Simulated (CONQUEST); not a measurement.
# Run report: TaN, density-of-states run

The run: density-of-states run of TaN (4 atoms in the cell). Method and program: Kohn-Sham DFT of a periodic cell, LDA, PseudoDojo NC LDA, no spin polarisation (CONQUEST 1.3).

The structure derives from an entry of the Crystallography Open Database. It belongs to a series of runs on one base structure; here: atoms moved at random by about 0.02 A.

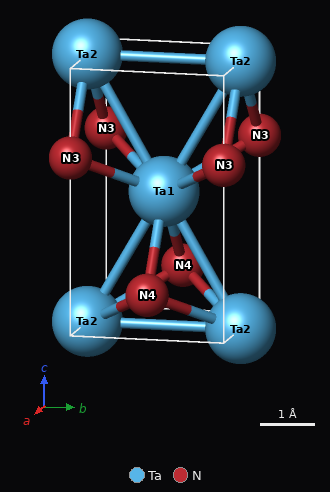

**Figure 1.** The input geometry (ball-and-stick view of the cell of the calculation, seen slightly off an axis; atoms are numbered from 1 in the order of the input). Near neighbours in the crystal (not all of them lie inside the picture): Ta has 6 N at 2.22 to 2.24 Å and 8 Ta at 2.88 to 2.94 Å; N has 6 Ta at 2.22 to 2.24 Å.

## Input file
```
IO.Title TaN
IO.Coordinates coords.dat
IO.FractionalAtomicCoords F
IO.Iprint 2
IO.Iprint_init 1
General.NumberOfSpecies 2
General.PseudopotentialType hamann
AtomMove.TypeOfRun static
AtomMove.FullStress T
Grid.GridCutoff 150
DM.SolutionMethod diagon
Diag.MPMesh T
Diag.GammaCentred T
Diag.MPMeshX 6
Diag.MPMeshY 6
Diag.MPMeshZ 4
Diag.kT 0.00099223
minE.SCTolerance 1e-6
SC.MaxIters 100
IO.AtomChargeOutput T
IO.writeDOS T
IO.write_proj_DOS T
%block ChemicalSpeciesLabel
1 180.950 Ta
2 14.010 N
%endblock
```

Hardware: 1 thread of Intel Xeon (Granite Rapids), 64 GiB of memory available, shared host.

Launch command:
```bash
Conquest, then PostProcessCQ with the Process lines added to Conquest_input
```

## Output
```
Simulation cell dimensions:     5.4481 a0 x     5.5520 a0 x     9.6164 a0

      Atomic coordinates (a0)
         Atom         X         Y         Z  Species
            1    2.7368    2.7462    4.7914        1
            2    2.7368    5.5222    9.5996        1
            3    0.0122    0.0049    6.4008        2
            4    0.0122    2.7809    1.5926        2

         Monkhorst-Pack mesh:   6 x   6 x   4 gamma-centred
        This calculation includes non-local pseudopotentials,
         with a maximum core radius of      7.69991177

    Job title: TaN
    Job to be run: static calculation

    Ground state search:
      Support functions represented with PAO basis
      1:1 PAO to SF mapping
      Non-spin-polarised electrons
      Solving for the K matrix using diagonalisation
      Using Fermi-Dirac smearing

    Integration grid size:     32 x   32 x   60

    Integration grid spacing:  0.170 a0 x 0.174 a0 x 0.160 a0

    Number of species:  2
    --------------------------------------------------------
    |   #  mass (au)  Charge (e)  SF Rad (a0)  NSF  Label  |
    --------------------------------------------------------
    |   1    180.950      13.000        7.981   19  Ta     |
    |   2     14.010       5.000        5.726   13  N      |
    --------------------------------------------------------
          SCF tolerance:                 0.00000100
          SCF iterations:               100

    LibXC version:  6. 2. 2
    Using the LDA functional Slater exchange
    Using the LDA functional Perdew & Wang

           radial cut-off to be used is taken to be max PAO cut-off radius for this species:    7.699912

           greatest ang. mom. for making density from PAOs:  2

           radial cut-off to be used is taken to be max PAO cut-off radius for this species:    5.483972

           greatest ang. mom. for making density from PAOs:  2
    Minimum blocs/proc is      960. Maximum blocs/proc is      960
    set_atom_dens: In set_atomic_density, electrons :      36.000000000000
 matrix_size & matrix_size_padH =           64          64

    Screened ion int: energy:    -104.505218970244 Ha

    new_SC_potl: Starting.  Tolerance:  0.10000E-05

    PulayMixSC: Starting Pulay mixing, A_up =  0.500 A_dn =  0.500
    PulayMixSC: Spin non-polarised calculation.
          Harris-Foulkes Energy            :      -151.314725929797419 Ha
          GroundState Energy (E-(1/2)TS)   :      -151.314740175654606 Ha
          Free Energy (E-TS)               :      -151.314754421511793 Ha
          DFT Total Energy                 :      -151.010547656325429 Ha
          Total number of electrons        :        35.999999999999815
    PulayMixSC: Pulay iteration     1 residual:              0.68136E-02
          Harris-Foulkes Energy            :      -151.271059028865579 Ha
          GroundState Energy (E-(1/2)TS)   :      -151.271074709513243 Ha
          Free Energy (E-TS)               :      -151.271090390160936 Ha
          DFT Total Energy                 :      -151.089467886526450 Ha
          Total number of electrons        :        36.000005155309530
    PulayMixSC: Pulay iteration     2 residual:              0.56906E-02
          Harris-Foulkes Energy            :      -151.221953126878958 Ha
          GroundState Energy (E-(1/2)TS)   :      -151.221977987966653 Ha
          Free Energy (E-TS)               :      -151.222002849054348 Ha
          DFT Total Energy                 :      -151.221309160239599 Ha
          Total number of electrons        :        36.000006706335860
    PulayMixSC: Pulay iteration     3 residual:              0.84908E-03
          Harris-Foulkes Energy            :      -151.221674862519166 Ha
          GroundState Energy (E-(1/2)TS)   :      -151.221697525121442 Ha
          Free Energy (E-TS)               :      -151.221720187723690 Ha
          DFT Total Energy                 :      -151.220990632454971 Ha
          Total number of electrons        :        36.000009716906128
    PulayMixSC: Pulay iteration     4 residual:              0.29827E-03
          Harris-Foulkes Energy            :      -151.221451128610539 Ha
          GroundState Energy (E-(1/2)TS)   :      -151.221475837207464 Ha
          Free Energy (E-TS)               :      -151.221500545804389 Ha
          DFT Total Energy                 :      -151.221440255740447 Ha
          Total number of electrons        :        36.000009041717639
    PulayMixSC: Pulay iteration     5 residual:              0.49800E-04
          Harris-Foulkes Energy            :      -151.221447972116266 Ha
          GroundState Energy (E-(1/2)TS)   :      -151.221472553202688 Ha
          Free Energy (E-TS)               :      -151.221497134289081 Ha
          DFT Total Energy                 :      -151.221447759311729 Ha
          Total number of electrons        :        36.000008427911204
    PulayMixSC: Pulay iteration     6 residual:              0.58562E-05
          Harris-Foulkes Energy            :      -151.221448093999413 Ha
          GroundState Energy (E-(1/2)TS)   :      -151.221472690282724 Ha
          Free Energy (E-TS)               :      -151.221497286566006 Ha
          DFT Total Energy                 :      -151.221448086621365 Ha
          Total number of electrons        :        36.000008394770376
    PulayMixSC: Pulay iteration     7 residual:              0.12171E-05
          Harris-Foulkes Energy            :      -151.221448019368268 Ha
          GroundState Energy (E-(1/2)TS)   :      -151.221472618876078 Ha
          Free Energy (E-TS)               :      -151.221497218383860 Ha
          DFT Total Energy                 :      -151.221448019358689 Ha
          Total number of electrons        :        36.000009052092324
    PulayMixSC: Pulay iteration     8 residual:              0.63254E-07
    PulayMixSC: Reached SCF tolerance of  0.63254E-07 after      8 iterations
      | Number of electrons      =        36.000009
      |* band energy as 2Tr[K.H] =       -38.939944939018758 Ha
      |  screened ion-ion energy =      -104.505218970244229 Ha
      |  Ha correction           =         0.430034073196022 Ha
      |  XC correction           =        -8.206318459404656 Ha
      | GS Energy as E-(1/2)TS   =      -151.221472618876078 Ha
      | Free Energy as E-TS      =      -151.221497218383860 Ha
      |* Harris-Foulkes energy   =      -151.221448019368268 Ha
      |* DFT total energy        =      -151.221448019358689 Ha
      |  estimated accuracy      =        -0.000000000009578 Ha
    get_E_and_F: Change in energy during last step of electronic optimisation:  0.74631E-07

    BIBLIOGRAPHY: Please consider citing the following references in the conquest.bib file

    CONQUEST:         Bowler2002pt, Miyazaki2004, Nakata2020
    Basis:            Bowler2019
    DM:               Bowler:2006xr
    Pseudopotentials: Hamann2013, Bowler2019
    XC references from LibXC:
      P. A. M. Dirac.,  Math. Proc. Cambridge Philos. Soc. 26, 376 (1930)
```

## File coords.dat
```
    5.4480804173     0.0000000000     0.0000000000
    0.0000000000     5.5520153542     0.0000000000
    0.0000000000     0.0000000000     9.6163726785
4
  2.7368050611   2.7462044587   4.7914057689 1 T T T
  2.7368050611   5.5222121357   9.5995921082 1 T T T
  0.0122091482   0.0049385177   6.4007586267 2 T T T
  0.0122091482   2.7809461947   1.5925722875 2 T T T
```

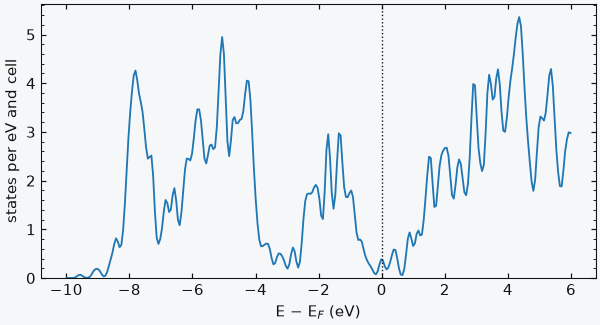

**Figure 2.** Density of states from the levels on the mesh of the run, whose fine structure reflects that mesh, with energies from the Fermi level of the run. At the top of the window the curve may fall because the computed bands end.

## Key numbers

- outcome: converged
- space group (tolerance 0.01 Å): Pm (6)
- electrons treated: 36
- free energy: −4114.9466 eV
- Fermi energy of the self-consistent step: −6.140 eV
- gap on the k-point mesh: none (metallic)
- wall time: 61 s
- peak memory: 0.68 GiB

## Remarks

Spin–orbit coupling is left out, which matters for Ta.
